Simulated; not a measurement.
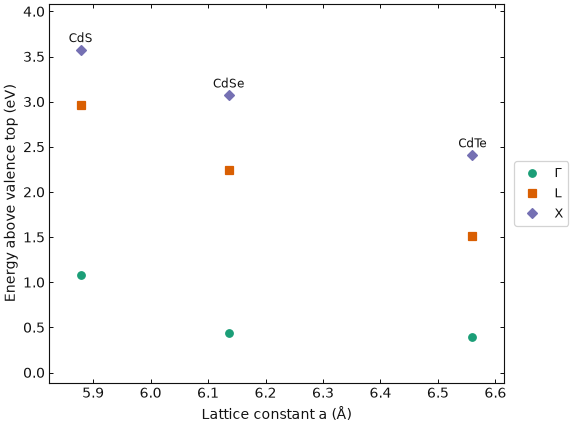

Lowest conduction level at each named k point, counted from the valence-band top at Γ, for three zincblende crystals against the lattice constant, each in a cell relaxed with r2SCAN. All by the program with PBE, with spin-orbit coupling, no moments; potentials: built-in PAW set.

How does the value at Γ change from S to Te?

Answer. CdS 1.08, CdSe 0.44 and CdTe 0.39 eV: it falls by 0.68 eV overall, and CdSe and CdTe lie too close to rank.

With the valence top at Γ, which of these have their lowest conduction level there too?

Answer. CdS, CdSe and CdTe (direct among these points).

| compound | a (Å) | k mesh | Γ (eV) | L (eV) | X (eV) |
| --- | --- | --- | --- | --- | --- |
| CdS | 5.878 | 8×8×8 | 1.08 | 2.96 | 3.58 |
| CdSe | 6.136 | 8×8×8 | 0.44 | 2.24 | 3.07 |
| CdTe | 6.560 | 6×6×6 | 0.39 | 1.51 | 2.41 |

LDA, GGA and most meta-GGA functionals understate gaps. The usual form of CdS is wurtzite, though both occur. The usual form of CdSe is wurtzite, though both occur.

Timing: 3 timed runs behind this (inputs of 2 atoms) took 8.3 to 14 s of wall time each, on 2 threads of Arm Neoverse V1 or Arm Neoverse V2 (where recorded). Some hosts were shared with other jobs. The program was a development build.
